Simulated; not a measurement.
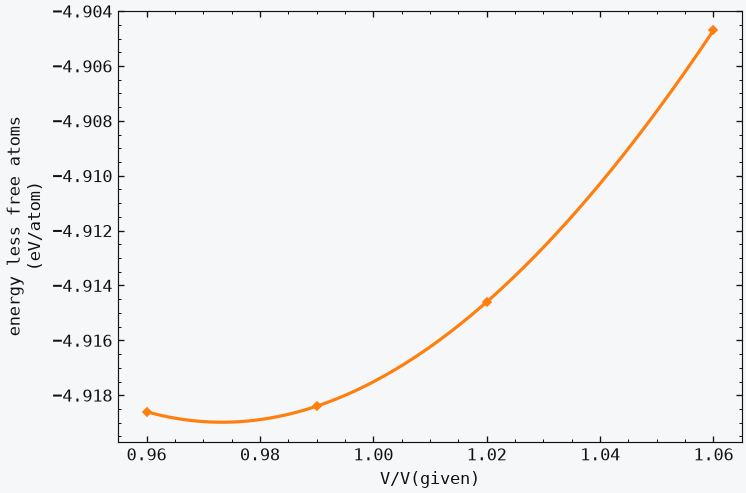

The figure shows the energy less free atoms against V/V(given).

Method: periodic Kohn-Sham DFT of a crystal at fixed atoms, scaled to the stated factor times the given cell; pressure positive in compression, energy less spherical unpolarised free atoms. Level: PBEsol.

> For which of these solids was it computed?
A. SrGaSiH, P3m1 (No. 156), 19.0 Å³/atom
B. Li₂O, Fm-3m (No. 225), 8.2 Å³/atom
C. Cu₃Pd, Pm-3m (No. 221), 12.9 Å³/atom

B, Li₂O: energy less free atoms from −4.9186 eV/atom to −4.9047 eV/atom. The others give: SrGaSiH, energy less free atoms from −4.0372 eV/atom to −4.0046 eV/atom; Cu₃Pd, energy less free atoms from −4.4594 eV/atom to −4.3844 eV/atom.

For Cu₃Pd, limits of the calculation: the volumes run don't bracket the minimum of the energy, so any equilibrium value is extrapolated.

For SrGaSiH, limits of the calculation: small gap, it may come from the mesh; the volumes run don't bracket the minimum of the energy, so any equilibrium value is extrapolated; the atomic fractions, and in a volume scan the shape, are frozen while scaling, which makes layered, chain and framework solids too stiff.

Timing: 12 timed runs behind this (inputs of 3 to 4 atoms) took 2.8 to 38 s of wall time each (median 28 s), on one thread of Intel Xeon 6975P-C (Granite Rapids). Launch command: `dft run input.yaml --threads 1 --pin off --max-ram 4096MiB --backend cpu --events-out ev --progress --plain --runs-dir out`. The hosts were shared, and the program was a development build.
